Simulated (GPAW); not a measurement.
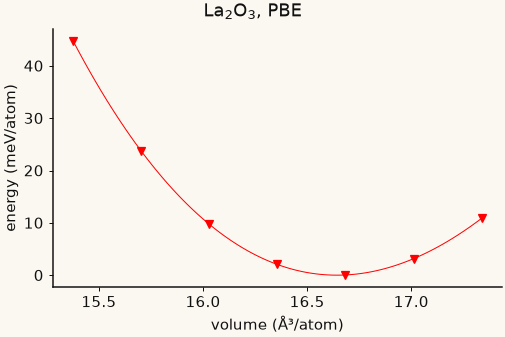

The plot gives the computed energy against volume for La₂O₃, space group P-3m1 (No. 164).

The given structure:
```xyz
5
Lattice="3.9308 0.0000 0.0000 -1.9654 3.4042 0.0000 0.0000 0.0000 6.1120" Properties=species:S:1:pos:R:3 pbc="T T T"
La    0.0000    2.2694    1.5050
La    1.9654    1.1347    4.6070
O     0.0000    0.0000    0.0000
O     0.0000    2.2694    3.9477
O     1.9654    1.1347    2.1643
```

Method: PAW DFT in plane waves, on a grid or in atomic orbitals, no spin polarisation; energies at scaled volumes of the given cell, shape and fractions fixed, counted from the fit's minimum, third-order Birch-Murnaghan fit (GPAW 26.7.0). Level: PBE.

- k mesh: 5×5×3
- occupations: Fermi–Dirac
- smearing width: 0.05 eV
- potentials: GPAW PAW data sets (gpaw data 1.2.1)
- wave cutoff: 800 eV
- program settings: basis pw

This calculation gives: equilibrium volume 16.64 Å³/atom and bulk modulus 129 GPa.

Now the level changes from PBE to LDA. How do these quantities change?

The equilibrium volume falls from 16.64 to 15.68 Å³/atom (−5.8 %) and the bulk modulus rises from 129 to 152 GPa (+18 %). As usual, the local density approximation binds more tightly than this gradient-corrected functional.

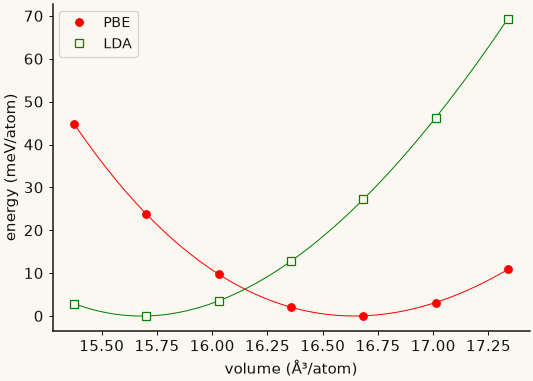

The two results together.

For both, limits of the calculation: compensation charges of f shells cut short; the atomic fractions, and in a volume scan the shape, are frozen while scaling, which makes layered, chain and framework solids too stiff.

V0 and the bulk modulus come from third-order Birch–Murnaghan fits.

Wall times with 5 atoms in the input: PBE equation of state, 2.7 min on one thread of AMD EPYC 9R45 (Zen 5); LDA equation of state, 6.2 min on one thread of Arm Neoverse V1. This isn't a like-for-like benchmark. The hosts were shared with other jobs, which can slow a run.
